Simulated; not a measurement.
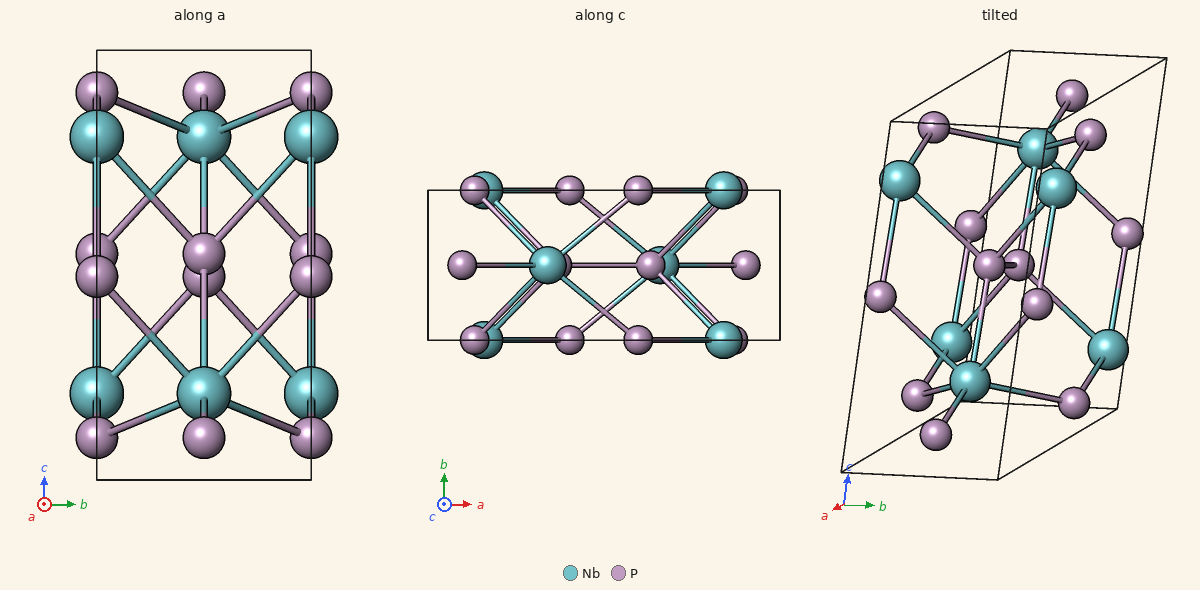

Ball-and-stick model, viewed along the a axis, along the c axis and slightly off an axis. Lines trace the edges of the conventional unit cell.

Unit-cell dimensions: a = 8.888 Å, b = 3.304 Å, c = 7.578 Å, α = 90.00°, β = 119.07°, γ = 90.00°.

Bonds are drawn for Nb–Nb up to 3.02 Å, Nb–P up to 3.28 Å, P–P up to 2.48 Å (cut-off distances).

**What is the chemical formula?**

NbP₂. The cell holds 4 Nb, 8 P, counting shared atoms by their share.

**Lattice type?**

Base-centred monoclinic.

**What space-group symmetry does the structure have?**

C2/m (No. 12), with Nb on 4i, P on 4i and P on 4i.

The model was built from a structure listed in the Materials Project. Earlier steps of the study, as a rule a relaxation of our own, may have changed the cell and positions, so they can lie some per cent off the listed ones. A calculation with the program used it as input.

At this level of theory the run's own cell isn't at rest (stretched, at -5 GPa), so its distances can differ from those at equilibrium, the more so the softer the solid.

Timing: the PBEsol single point behind this (6 atoms in its input) took 40 s of wall time on one thread of virtual AMD Turin (Zen 5), with a peak memory of 0.75 GiB. The host was shared, so the time is rough. The program was a development build.
